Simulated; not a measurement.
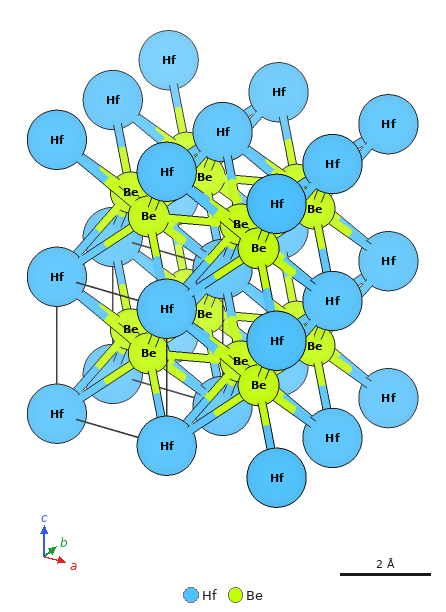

This is a symmetric starting cell of HfBe₂. Style: ball-and-stick. Shown: the cell of the calculation, repeated 2 × 2 × 2 with one cell outlined, slightly off an axis.

Method: DFT PBEsol, scalar-relativistic, plane waves, PAW. (plane-wave cutoff 420 eV; k-point mesh 12 × 12 × 12; occupations gaussian; smearing width 0.1 eV; no spin polarisation)

Change: The cell is strained by −1.3 % along c and +0.2 % across it (volume −0.8 %), the atoms keeping their fractional coordinates. No relaxation follows. The starting cell wasn't computed here and needn't be at equilibrium, so the pressure needn't be due to the change alone.

The input:
```yaml
crystal:
  lattice:
    - [3.7879296201, 0.0, 0.0]
    - [-1.8939648101, 3.2804432787, 0.0]
    - [0.0, 0.0, 3.1294778338]
  atoms:
    - { symbol: Hf, position: [0.0, 0.0, 0.0] }
    - { symbol: Be, position: [0.33333333, 0.66666667, 0.5] }
    - { symbol: Be, position: [0.66666667, 0.33333333, 0.5] }
basis:
  ecutwfc: 420
kpoints:
  mp_grid: { grid: [12, 12, 12] }
hamiltonian:
  xc: pbesol
scf:
  occupations: { method: gaussian, width: 0.1 }
output:
  forces: true
  stress: true
  eigenvalues: true
```

Command:
```bash
dft run input.yaml --threads 1 --pin off --max-ram 1331MiB --backend cpu --events-out ev --progress --plain --runs-dir out
```

Question: Predict the response.

Answer: The pressure is −1.3 GPa (not all of it need come from the change, since the unchanged cell can be under pressure at this level too). The principal stresses (compression positive) are −0.2 GPa along c and −1.8 GPa across it. All forces vanish by symmetry. Among the bonded contacts that change: Be–Hf 2.697 → 2.689 Å, Be–Be 2.182 → 2.187 Å. The space group stays P6/mmm (No. 191).

Run time: the PBEsol single point behind this (3 atoms in its input) took 5.8 s (wall time) on one thread (processor not recorded). The program was a development build.
